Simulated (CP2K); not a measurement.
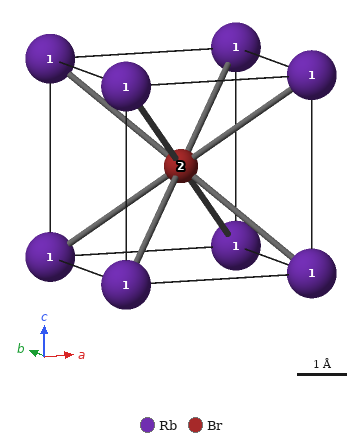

Figure 1. The structure (ball-and-stick view of the cell of the calculation, seen slightly off an axis; atoms are numbered from 1 in the order of the input).

Single-point calculation, with input and output: RbBr

RbBr (2 atoms in the cell), computed with with the settings of its input (CP2K 2026.2).

The structure derives from a Materials Project entry. The geometry comes from this level: r2SCAN. It belongs to a series of runs on one base structure; here: XC_FUNCTIONAL = OLYP.

### Input
```
&GLOBAL
 PROJECT run
 RUN_TYPE ENERGY_FORCE
 PRINT_LEVEL LOW
&END GLOBAL
&FORCE_EVAL
 METHOD QS
 STRESS_TENSOR ANALYTICAL
 &DFT
  BASIS_SET_FILE_NAME BASIS_MOLOPT
  POTENTIAL_FILE_NAME GTH_POTENTIALS
  &QS
   EXTRAPOLATION USE_GUESS
  &END QS
  &MGRID
   CUTOFF 350
   REL_CUTOFF 50
  &END MGRID
  &XC
   &XC_FUNCTIONAL OLYP
   &END XC_FUNCTIONAL
  &END XC
  &KPOINTS
   SCHEME MONKHORST-PACK 5 5 5
   SYMMETRY F
   FULL_GRID F
  &END KPOINTS
  &SCF
   ADDED_MOS 8
   EPS_SCF 1e-6
   MAX_SCF 80
   &DIAGONALIZATION
   &END DIAGONALIZATION
   &MIXING
    METHOD BROYDEN_MIXING
    ALPHA 0.3
   &END MIXING
   &SMEAR
    METHOD FERMI_DIRAC
    ELECTRONIC_TEMPERATURE [K] 232
   &END SMEAR
   &PRINT
    &ITERATION_INFO
    &END ITERATION_INFO
   &END PRINT
  &END SCF
  &PRINT
   &BAND_STRUCTURE
    FILE_NAME bands.bs
    ADDED_MOS 6
    &KPOINT_SET
     UNITS B_VECTOR
     SPECIAL_POINT 0.00000000 0.00000000 0.00000000
     NPOINTS 0
    &END KPOINT_SET
    &KPOINT_SET
     UNITS B_VECTOR
     SPECIAL_POINT 0.00000000 0.50000000 0.00000000
     NPOINTS 0
    &END KPOINT_SET
    &KPOINT_SET
     UNITS B_VECTOR
     SPECIAL_POINT 0.50000000 0.50000000 0.00000000
     NPOINTS 0
    &END KPOINT_SET
    &KPOINT_SET
     UNITS B_VECTOR
     SPECIAL_POINT 0.50000000 0.50000000 0.50000000
     NPOINTS 0
    &END KPOINT_SET
    &KPOINT_SET
     UNITS B_VECTOR
     SPECIAL_POINT 0.00000000 0.50000000 0.50000000
     NPOINTS 0
    &END KPOINT_SET
   &END BAND_STRUCTURE
  &END PRINT
 &END DFT
 &SUBSYS
  &CELL
   A 4.12425300 0.00000000 0.00000000
   B -0.00000000 4.12425300 0.00000000
   C -0.00000000 -0.00000000 4.12425300
  &END CELL
  &COORD
   SCALED
   Rb -0.00000000 0.00000000 0.00000000
   Br 0.50000000 0.50000000 0.50000000
  &END COORD
  &KIND Rb
   BASIS_SET DZVP-MOLOPT-SR-GTH
   POTENTIAL GTH-PBE
  &END KIND
  &KIND Br
   BASIS_SET DZVP-MOLOPT-SR-GTH
   POTENTIAL GTH-PBE
  &END KIND
 &END SUBSYS
 &PRINT
  &STRESS_TENSOR
  &END STRESS_TENSOR
  &FORCES
  &END FORCES
 &END PRINT
&END FORCE_EVAL
```

Hardware: 2 threads of Arm Neoverse V2, 24 GiB of memory available, shared host.

Launched with:
```bash
cp2k.psmp -i run.inp
```

### The program's output
```
qpts18

 CP2K| version string:                                       CP2K version 2026.2
 CP2K|            -lib tblite libvori libbqb
 CP2K| Input file name                                                   run.inp

 GLOBAL| Force Environment number                                              1
 GLOBAL| Cholesky decomposition library                                ScaLAPACK
 GLOBAL| Direct generalized diagonalization requested                          F
 GLOBAL| Matrix multiplication library                                 ScaLAPACK

 GENERATE|  Preliminary Number of Bonds generated:                             0
 GENERATE|  Achieved consistency in connectivity generation.

 *******************************************************************************
 *******************************************************************************
 **                                                                           **
 **     #####                         ##              ##                      **
 **    ##   ##            ##          ##              ##                      **
 **   ##     ##                       ##            ######                    **
 **   ##     ##  ##   ##  ##   #####  ##  ##   ####   ##    #####    #####    **
 **   ##     ##  ##   ##  ##  ##      ## ##   ##      ##   ##   ##  ##   ##   **
 **   ##  ## ##  ##   ##  ##  ##      ####     ###    ##   ######   ######    **
 **    ##  ###   ##   ##  ##  ##      ## ##      ##   ##   ##       ##        **
 **     #######   #####   ##   #####  ##  ##  ####    ##    #####   ##        **
 **           ##                                                    ##        **
 **                                                                           **
 **                                                ... make the atoms dance   **
 **                                                                           **
 **                      J. Chem. Phys. 152, 194103 (2020)                    **
 **                                                                           **
 *******************************************************************************

 TOTAL NUMBERS AND MAXIMUM NUMBERS

  Total number of            - Atomic kinds:                                   2
                             - Atoms:                                          2
                             - Shell sets:                                     2
                             - Shells:                                        11
                             - Primitive Cartesian functions:                 11
                             - Cartesian basis functions:                     29
                             - Spherical basis functions:                     27

  Maximum angular momentum of- Orbital basis functions:                        2
                             - Local part of the GTH pseudopotential:          2
                             - Non-local part of the GTH pseudopotential:      4

 SCF PARAMETERS         Density guess:                                    ATOMIC
                        --------------------------------------------------------
                        max_scf:                                              80
                        max_scf_history:                                       0
                        max_diis:                                              4
                        --------------------------------------------------------
                        eps_scf:                                        1.00E-06
                        eps_scf_history:                                0.00E+00
                        eps_diis:                                       1.00E-01
                        eps_eigval:                                     1.00E-05
                        --------------------------------------------------------
                        level_shift [a.u.]:                             0.000000
                        added MOs                                         8    0
                        --------------------------------------------------------
                        Mixing method:                            BROYDEN_MIXING
                                                charge density mixing in g-space
                        --------------------------------------------------------
                        Smear method:                                FERMI_DIRAC
                        Electronic temperature [K]:                        232.0
                        Electronic temperature [a.u.]:                  7.35E-04
                        Accuracy threshold:                             1.00E-10
                        --------------------------------------------------------
                        No outer SCF

 Extrapolation method: initial_guess

 Number of electrons:                                                         16
 Number of occupied orbitals:                                                  8
 Number of molecular orbitals:                                                16

 Number of orbital functions:                                                 27
 Number of independent orbital functions:                                     27

 SCF WAVEFUNCTION OPTIMIZATION

  ------------------------------------------------------------------------------
     1 NoMix/Diag. 0.30E+00    0.3     2.01107762       -37.6535533761 -3.77E+01
     2 Broy./Diag. 0.30E+00    0.4     0.06750050       -37.1951322639  4.58E-01
     3 Broy./Diag. 0.30E+00    0.4     0.09532452       -37.5092846621 -3.14E-01
     4 Broy./Diag. 0.30E+00    0.4     0.00549865       -37.6435188182 -1.34E-01
     5 Broy./Diag. 0.30E+00    0.4     0.00538425       -37.6338552597  9.66E-03
     6 Broy./Diag. 0.30E+00    0.4     0.00022357       -37.6422696717 -8.41E-03
     7 Broy./Diag. 0.30E+00    0.4     0.00024244       -37.6431679495 -8.98E-04
     8 Broy./Diag. 0.30E+00    0.4     0.00003733       -37.6434827594 -3.15E-04
     9 Broy./Diag. 0.30E+00    0.4     0.00001863       -37.6433663071  1.16E-04
    10 Broy./Diag. 0.30E+00    0.4     0.00000079       -37.6433465924  1.97E-05

  *** SCF run converged in    10 steps ***

  Electronic density on regular grids:        -16.0000000000       -0.0000000000
  Core density on regular grids:               15.9999999980       -0.0000000020
  Total charge density on r-space grids:       -0.0000000020
  Total charge density g-space grids:          -0.0000000020

  Overlap energy of the core charge distribution:               0.00000000000000
  Self energy of the core charge distribution:                -74.27728578503218
  Core Hamiltonian energy:                                     16.80907901690414
  Hartree energy:                                              26.29318846509718
  Exchange-correlation energy:                                 -6.46832828934323
  Electronic entropic energy:                                  -0.00000000000000
  Fermi energy:                                                 0.20278908820341

  Total energy:                                               -37.64334659237408
  Total energy (extrapolated to T->0):                        -37.64334659237408

 KPOINTS| Band Structure Calculation
 KPOINTS| Number of k-point sets                                               5
 KPOINTS| Number of added MOs/bands                                            6
 KPOINTS| Number of k-points in set    1                                       1
 KPOINTS| In units of b-vector [2pi/Bohr]
 KPOINTS| Special point     1 not specifi     0.000000     0.000000     0.000000
 KPOINTS| Time for k-point line                                            0.003
 KPOINTS| Number of k-points in set    2                                       1
 KPOINTS| In units of b-vector [2pi/Bohr]
 KPOINTS| Special point     1 not specifi     0.000000     0.500000     0.000000
 KPOINTS| Time for k-point line                                            0.003
 KPOINTS| Number of k-points in set    3                                       1
 KPOINTS| In units of b-vector [2pi/Bohr]
 KPOINTS| Special point     1 not specifi     0.500000     0.500000     0.000000
 KPOINTS| Time for k-point line                                            0.003
 KPOINTS| Number of k-points in set    4                                       1
 KPOINTS| In units of b-vector [2pi/Bohr]
 KPOINTS| Special point     1 not specifi     0.500000     0.500000     0.500000
 KPOINTS| Time for k-point line                                            0.003
 KPOINTS| Number of k-points in set    5                                       1
 KPOINTS| In units of b-vector [2pi/Bohr]
 KPOINTS| Special point     1 not specifi     0.000000     0.500000     0.500000
 KPOINTS| Time for k-point line                                            0.003

 ENERGY| Total FORCE_EVAL ( QS ) energy [hartree]            -37.643347554045519

 FORCES| Atomic forces [hartree/bohr]
 FORCES|   Atom     x               y               z               |f|
 FORCES|      1 -2.81394909E-10 -2.81394464E-10 -2.81393466E-10   4.87389190E-10
 FORCES|      2 -1.76684900E-12 -1.76570418E-12 -1.76509224E-12   3.05859727E-12
 FORCES| Sum    -2.83161758E-10 -2.83160168E-10 -2.83158559E-10
 FORCES| Total atomic force                                       4.90447787E-10

 STRESS| Analytical stress tensor [bar]
 STRESS|                        x                   y                   z
 STRESS|      x        3.73323269555E+04  -6.59184061335E-05  -6.59178948284E-05
 STRESS|      y       -6.59184061335E-05   3.73323269555E+04  -6.59181768722E-05
 STRESS|      z       -6.59178948284E-05  -6.59181768722E-05   3.73323269555E+04
 STRESS| 1/3 Trace                                             3.73323269555E+04
 STRESS| Determinant                                           5.20301624827E+13

 STRESS| Eigenvectors and eigenvalues of the analytical stress tensor [bar]
 STRESS|                        1                   2                   3
 STRESS| Eigenvalues   3.73323268237E+04   3.73323270214E+04   3.73323270214E+04
 STRESS|      x           0.577336499279     -0.408226735758      0.707130468027
 STRESS|      y           0.577338974660     -0.408305289112     -0.707083092162
 STRESS|      z           0.577375332811      0.816478856490     -0.000044341201
```

### File bands.bs
```
# Set 1: 1 special points, 1 k-points, 22 bands
#  Special point 1          0.00000000     0.00000000     0.00000000  not specified
#  Point 1      Spin 1:     0.00000000     0.00000000     0.00000000       1.00000000
#   Band    Energy [eV]     Occupation
       1   -23.91019683     2.00000000
       2   -10.80227263     2.00000000
       3    -7.71191367     2.00000000
       4    -7.71191367     2.00000000
       5    -7.71191367     2.00000000
       6     1.60430342     2.00000000
       7     1.60430342     2.00000000
       8     1.60430342     2.00000000
       9     6.47184897     0.00000000
      10     8.03271332     0.00000000
      11     8.03271332     0.00000000
      12    12.03510108     0.00000000
      13    12.03510108     0.00000000
      14    12.03510108     0.00000000
      15    17.73291608     0.00000000
      16    17.73291608     0.00000000
      17    17.73291608     0.00000000
      18    23.68696931     0.00000000
      19    23.68696931     0.00000000
      20    24.49631580     0.00000000
      21    24.49631580     0.00000000
      22    24.49631580     0.00000000
# Set 2: 1 special points, 1 k-points, 22 bands
#  Special point 1          0.00000000     0.50000000     0.00000000  not specified
#  Point 1      Spin 1:     0.00000000     0.50000000     0.00000000       1.00000000
#   Band    Energy [eV]     Occupation
       1   -23.89213763     2.00000000
       2   -10.80911787     2.00000000
       3    -7.80650296     2.00000000
       4    -7.67091932     2.00000000
       5    -7.67091932     2.00000000
       6     0.19926361     2.00000000
       7     1.54049344     2.00000000
       8     1.54049344     2.00000000
       9     9.11184642     0.00000000
      10     9.83559788     0.00000000
      11    10.06065035     0.00000000
      12    11.85847888     0.00000000
      13    11.85847888     0.00000000
      14    12.59466696     0.00000000
      15    14.94731874     0.00000000
      16    14.94731874     0.00000000
      17    16.98256334     0.00000000
      18    21.13173302     0.00000000
      19    22.65904530     0.00000000
      20    23.18789467     0.00000000
      21    24.08407720     0.00000000
      22    28.45522918     0.00000000
# Set 3: 1 special points, 1 k-points, 22 bands
#  Special point 1          0.50000000     0.50000000     0.00000000  not specified
#  Point 1      Spin 1:     0.50000000     0.50000000     0.00000000       1.00000000
#   Band    Energy [eV]     Occupation
       1   -23.87562242     2.00000000
       2   -10.62098069     2.00000000
       3    -7.97881188     2.00000000
       4    -7.97881188     2.00000000
       5    -7.64279526     2.00000000
       6     0.75656400     2.00000000
       7     0.75656400     2.00000000
       8     1.74885166     2.00000000
       9     7.70020072     0.00000000
      10     8.91221405     0.00000000
      11    10.29305288     0.00000000
      12    10.29305288     0.00000000
      13    13.32714968     0.00000000
      14    13.32714968     0.00000000
      15    13.65955842     0.00000000
      16    13.82378817     0.00000000
      17    21.43033533     0.00000000
      18    22.96414124     0.00000000
      19    22.96414124     0.00000000
      20    23.71256919     0.00000000
      21    23.97783783     0.00000000
      22    25.46215430     0.00000000
# Set 4: 1 special points, 1 k-points, 22 bands
#  Special point 1          0.50000000     0.50000000     0.50000000  not specified
#  Point 1      Spin 1:     0.50000000     0.50000000     0.50000000       1.00000000
#   Band    Energy [eV]     Occupation
       1   -23.85970407     2.00000000
       2   -10.51106435     2.00000000
       3    -7.90818877     2.00000000
       4    -7.90818877     2.00000000
       5    -7.90818877     2.00000000
       6     0.51175977     2.00000000
       7     0.51175977     2.00000000
       8     0.51175977     2.00000000
       9    10.77055583     0.00000000
      10    10.77055583     0.00000000
      11    10.77055583     0.00000000
      12    11.36009011     0.00000000
      13    11.36009011     0.00000000
      14    11.36009011     0.00000000
      15    13.79572959     0.00000000
      16    13.79572959     0.00000000
      17    14.91009602     0.00000000
      18    22.78564117     0.00000000
      19    22.78564117     0.00000000
      20    22.78564117     0.00000000
      21    24.03014857     0.00000000
      22    24.03014857     0.00000000
# Set 5: 1 special points, 1 k-points, 22 bands
#  Special point 1          0.00000000     0.50000000     0.50000000  not specified
#  Point 1      Spin 1:     0.00000000     0.50000000     0.50000000       1.00000000
#   Band    Energy [eV]     Occupation
       1   -23.87562242     2.00000000
       2   -10.62098069     2.00000000
       3    -7.97881188     2.00000000
       4    -7.97881188     2.00000000
       5    -7.64279526     2.00000000
       6     0.75656400     2.00000000
       7     0.75656400     2.00000000
       8     1.74885166     2.00000000
       9     7.70020072     0.00000000
      10     8.91221405     0.00000000
      11    10.29305288     0.00000000
      12    10.29305288     0.00000000
      13    13.32714968     0.00000000
      14    13.32714968     0.00000000
      15    13.65955842     0.00000000
      16    13.82378817     0.00000000
      17    21.43033533     0.00000000
      18    22.96414124     0.00000000
      19    22.96414124     0.00000000
      20    23.71256919     0.00000000
      21    23.97783783     0.00000000
      22    25.46215430     0.00000000
```

### Key numbers

```csv
quantity,value
outcome,converged
space group (tolerance 0.01 Å),Pm-3m (221)
electrons treated,16
free energy,−1024.3277 eV
band gap,4.72 eV
pressure,3.73 GPa
largest force (length of the vector),under 0.001 eV/Å
wall time,5.6 s (CPU time 9.2 s)
peak memory,0.23 GiB
```

### Notes

Settings chosen away from the usual ones: XC_FUNCTIONAL = OLYP.
